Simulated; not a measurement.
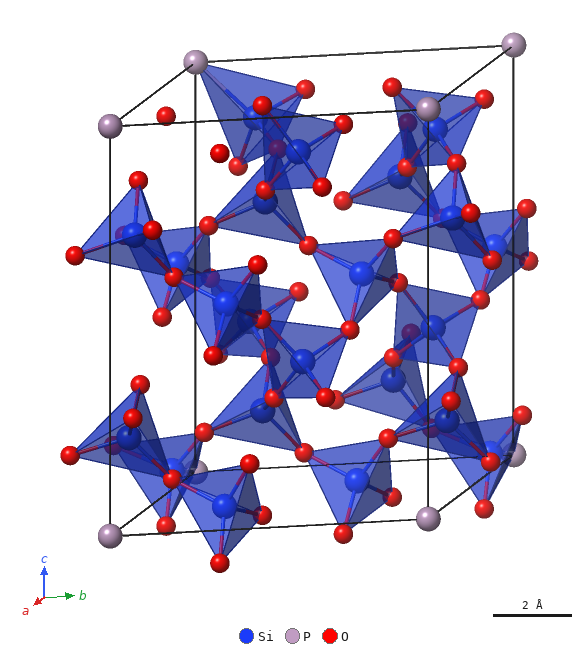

Structure drawing (polyhedral), viewed slightly off an axis. The simulation cell is drawn as a box. Some neighbours outside the box are added.

Bond cut-offs: O–Si up to 2.05 Å, P–Si up to 2.53 Å (cut-off distances).

The composition is Si₁₈PO₃₅.

**To which atoms is each O bonded?**

Two Si in a bent arrangement at about 1.6 to 1.7 Å.

**What extended units do the bonds make?**

The bonds build a three-dimensional framework.

The structure comes from a structure as deposited in the Crystallography Open Database, repeated into a supercell with a point defect put in. The atoms were relaxed in a fixed cell with DFT, PBE, plane-wave PAW, scalar-relativistic.

Run time: the run behind this (54 atoms in its input) needed 18 min of wall time on one thread of Arm Neoverse V2, with a peak memory of 1.8 GiB. The host was shared, so the time is rough. The program was a development build.
